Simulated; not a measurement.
The structure in question:

```
CELL_PARAMETERS angstrom
3.89390 0.00000 0.00000
-1.94695 3.37221 0.00000
0.00000 0.00000 10.17904
ATOMIC_POSITIONS crystal
Zn 0.33333 0.66667 0.66286
Se 0.33333 0.66667 0.42047
Zn 0.00000 0.00000 0.99620
Se 0.00000 0.00000 0.75380
Zn 0.66667 0.33333 0.32953
Se 0.66667 0.33333 0.08713
```

What does this file describe?

Answer. The compound is ZnSe. It belongs to space group R3m (No. 160) and has a rhombohedral (trigonal R) lattice. With Z = 3, the cell contains 3 Zn, 3 Se. Zn is linked to four Se in a tetrahedral arrangement at 2.43 to 2.47 Å. Around each Se lie four Zn in a tetrahedral arrangement at 2.43 to 2.47 Å. The bonds build a three-dimensional framework.

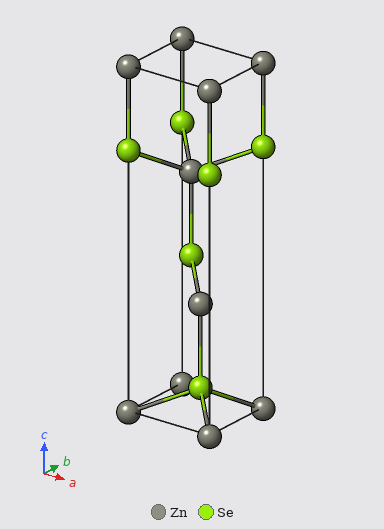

Ball-and-stick model, viewed slightly off an axis. The conventional unit cell is outlined; an atom on or near a face, edge or corner is repeated at each equivalent position. Colours: zinc grey, selenium green.

The model was built from a structure based on an entry of the Crystallography Open Database. The cell was then strained or its atoms displaced on purpose. A calculation with the program used it as input.

The PBE single point behind this (2 atoms in its input) took 27 s (wall time) on one thread of Intel Xeon Platinum 8259CL (Skylake/Cascade Lake), with a peak memory of 0.49 GiB. The command was `dft run input.yaml --threads 1 --pin off --max-ram 2560MiB --backend cpu --events-out ev --progress --plain --runs-dir out`. The host was shared with other jobs. The program was a development build.
